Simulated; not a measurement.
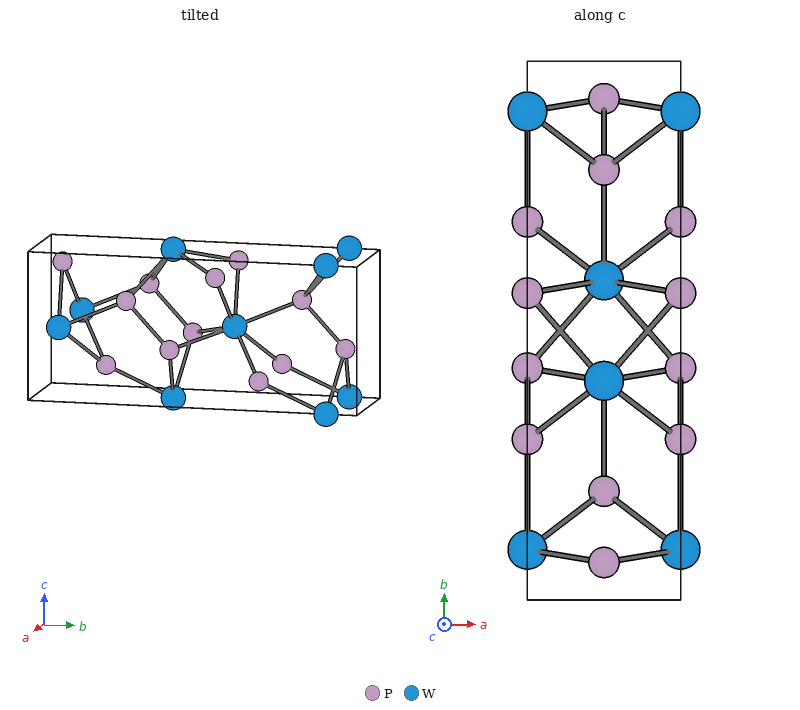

The figure gives a ball-and-stick picture of the atoms, viewed slightly off an axis and along the c axis. The outline marks the conventional unit cell. Cell: a = 3.19 Å, b = 11.21 Å, c = 5.01 Å, α = 90.00°, β = 90.00°, γ = 90.00°.

Origin of the cell: a structure as deposited in the Crystallography Open Database. Earlier steps of the study may have refined or changed the cell and positions. A calculation with the program used it as input.

### Give a description of the structure.

The material is P2W. The symmetry is that of Cmc2_1 (No. 36), on a base-centred orthorhombic lattice. It has 12 atoms to the cell (8 P, 4 W). W bonds to seven P at about 2.5 Å. P takes two kinds of site: 4a with four W and one P (about 2.5 Å to W, 2.2 Å to P); 4a with three W and one P (about 2.5 Å to W, 2.2 Å to P). Some metal-metal contacts may not be counted. The bonds build a three-dimensional framework.

Setup: unnamed code, DFT PBE, scalar-relativistic, plane waves, PAW; a kinetic-energy cutoff of 420 eV, k-points about 0.17 Å⁻¹ apart, Gaussian smearing of 0.1 eV, no spin polarisation.

### What is the electronic character?

No gap: in this calculation bands cross the Fermi level.

### List the Bader charges.

P -0.54 to -0.41 e; W +0.95 e.

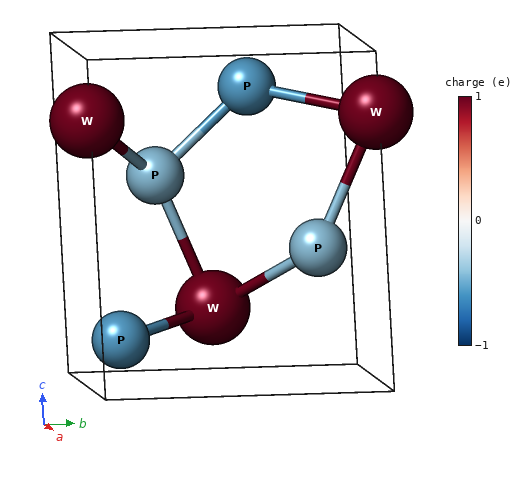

The atoms coloured by those charges. The run's cell of 6 atoms is drawn in a reduced setting, so axes and origin can differ from the first picture.

### Is the structure relaxed at this level of theory?

Yes. All forces vanish to within 0.01 eV/Å. The pressure is 0.0 GPa, close to zero.

The PBE single point behind this (6 atoms in its input) took 5.1 min of wall time on one thread of Arm Neoverse V2. Command: `dft run input.yaml --threads 1 --pin off --max-ram 2560MiB --backend cpu --events-out ev --progress --plain --runs-dir out`. The host was shared, and the program was a development build.
